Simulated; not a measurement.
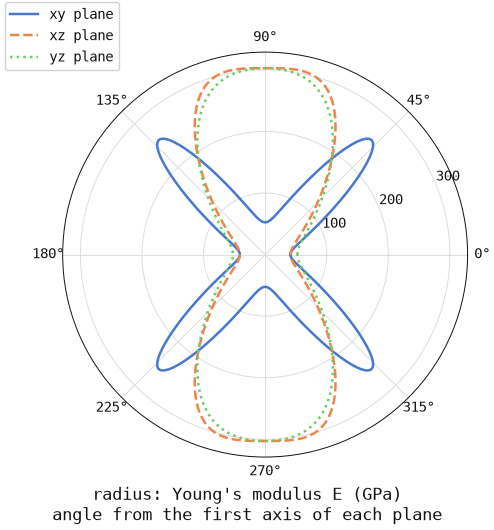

The picture above shows the Young's modulus as a function of direction in the xy, xz and yz planes for SiNi, space group Pmmn (No. 59).

The given structure:
```
CELL_PARAMETERS angstrom
3.04305 0.00000 0.00000
0.00000 3.26993 0.00000
0.00000 0.00000 4.71339
ATOMIC_POSITIONS crystal
Si 0.50000 0.50000 0.84317
Si 0.00000 0.00000 0.15683
Ni 0.50000 0.50000 0.34211
Ni 0.00000 0.00000 0.65789
```

Calculation: elastic stress-strain coefficients at zero temperature from small strains of the given cell, Voigt order xx yy zz yz xz xy, Cartesian axes of the cell vectors; plane waves with PAW datasets, Γ-centred k mesh. Level: PBE, no spin polarisation.

```csv
setting,value
wave cutoff,420 eV
k mesh,14×12×10
occupations,Fermi–Dirac
smearing width,0.15 eV
ions,relaxed
strain amplitude,0.005
```

This calculation gives: bulk modulus 169.4 GPa, shear modulus 67.6 GPa, least Young's modulus over all directions 41.0 GPa and largest 304.5 GPa.

Now the ions are clamped in the strained cells instead of relaxed. What happens?

The bulk modulus rises from 169.4 to 174.0 GPa (+2.7 %), the shear modulus rises from 67.6 to 69.7 GPa (+3.1 %), the least Young's modulus over all directions hardly changes (41.0 and 41.7 GPa) and the largest rises from 304.5 to 327.7 GPa (+7.6 %).

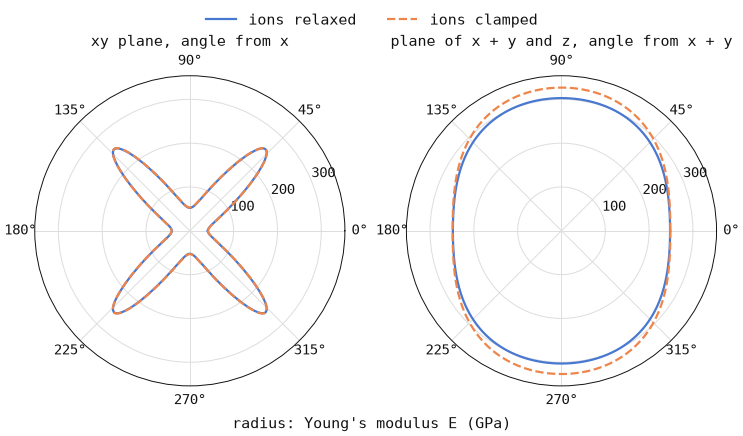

The two results together.

For both, limits of the calculation: metal sensitive to the k mesh; no spin polarisation, a magnetic state may lie lower.

Run times: of two timed runs behind this (PBE elastic-constant; inputs of 4 atoms), the shorter needed 2.6 min of wall time and the longer 14 min, on 2 threads of Arm Neoverse V2. Launch command: `dft run input.yaml --threads 2 --pin off --max-ram 7168MiB --backend cpu --events-out ev --progress --plain --runs-dir out`. The hosts were shared, so the times are rough. The program was a development build.
